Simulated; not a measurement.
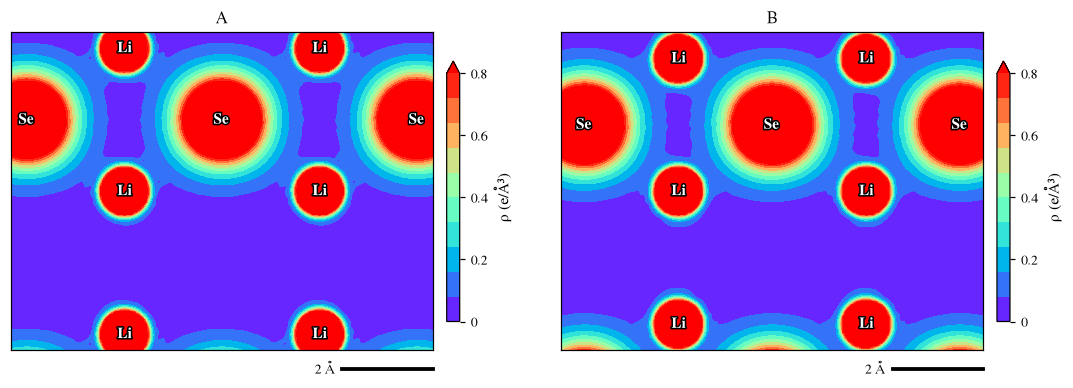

Li2Se. The valence pseudo-density of two cells that differ in size and shape, on the (101̄) plane of each (indices in the axes of the calculation cell), at one length scale and on one colour scale: A has 19.4 Å³ an atom and B 16.7.

Computed with an electronic-structure code, DFT PBE, scalar-relativistic, plane waves, PAW.

The density is the valence pseudo-density of a PAW calculation; it isn't the true density close to the nuclei.

**What changes from the larger cell to the smaller?**

From the larger cell to the smaller, the shortest Li–Se contact goes from 2.67 to 2.54 Å, and the density at its midpoint from 0.24 to 0.29 e/Å³; the pressure goes from −2.1 to 3.0 GPa; the Kohn–Sham gap goes from 2.7 eV to 2.9 eV.

Run times: of two timed runs behind this (PBE single point), the shorter took 0.96 s of wall time and the longer 1.8 s, on one thread of Intel Xeon 6975P-C (Granite Rapids). Shared hosts; development build.
